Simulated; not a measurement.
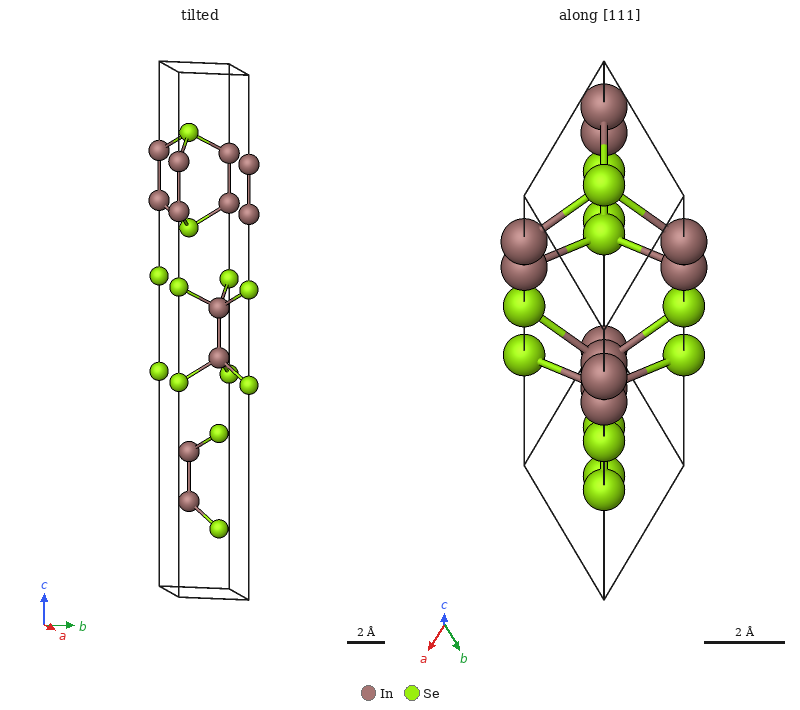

The figure gives a ball-and-stick picture of the atoms, viewed slightly off an axis and along [111]. The frame is the simulation cell; atoms at its boundary are shown with their periodic copies.

Explain the picture.

Formula: InSe. In the cell are 6 In, 6 Se, which makes 6 formula units. Each In atom has three Se and one In in a distorted tetrahedral arrangement (about 2.6 Å to Se, 2.8 Å to In) around it. Se is coordinated by three In in a trigonal pyramidal arrangement at about 2.6 Å. The contacts within bonding distance build InSe layers parallel to (001).

Its origin is an entry, possibly a prediction, of the Crystallography Open Database. The crystal was then opened or pressed together across a cut. An electronic-structure calculation with the program was run on it.

The LDA single point behind this (12 atoms in its input) took 49 s (wall time) on 2 threads of Intel Xeon Platinum 8259CL (Skylake/Cascade Lake), with a peak memory of 1.2 GiB. The host was shared, so the time is rough. The program was a development build.
